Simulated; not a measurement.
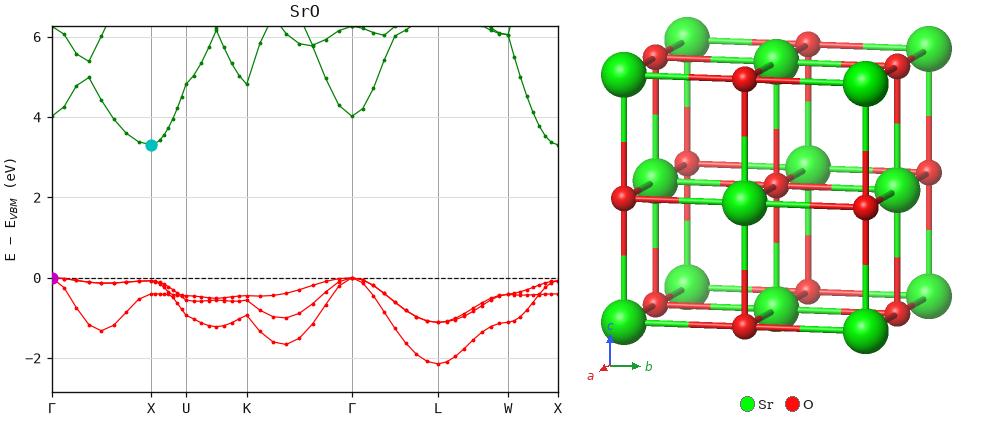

Write a caption that states what the plot shows.

Band structure of SrO, space group Fm-3m (No. 225), 2 atoms in the cell, beside the structure. Level of theory: DFT, PBE, all-electron PAW with datasets made for the crystal, scalar-relativistic, no spin polarisation, 8×8×8 k mesh, 300 eV cutoff, Fermi-Dirac smearing of 0.02 eV. Energies are counted from the top of the valence band. The path runs straight from each named point to the next.

A wide-gap semiconductor or insulator. The gap along this path is 3.31 eV and indirect, from the valence-band top at Γ to the conduction-band bottom at X; the smallest direct gap is 3.39 eV, at X. Three bands meet at the valence-band top at Γ: it is triply degenerate (spin aside). The direct gaps are 6.46 eV at W, 5.26 eV at U and 5.26 eV at K.

Run time: a run of the calculation behind this (2 atoms in its input) needed 5.3 s of wall time on one thread of Intel Xeon Platinum 8488C (Sapphire Rapids), with a peak memory of 0.41 GiB. The host was shared with other jobs. The program was a development build.
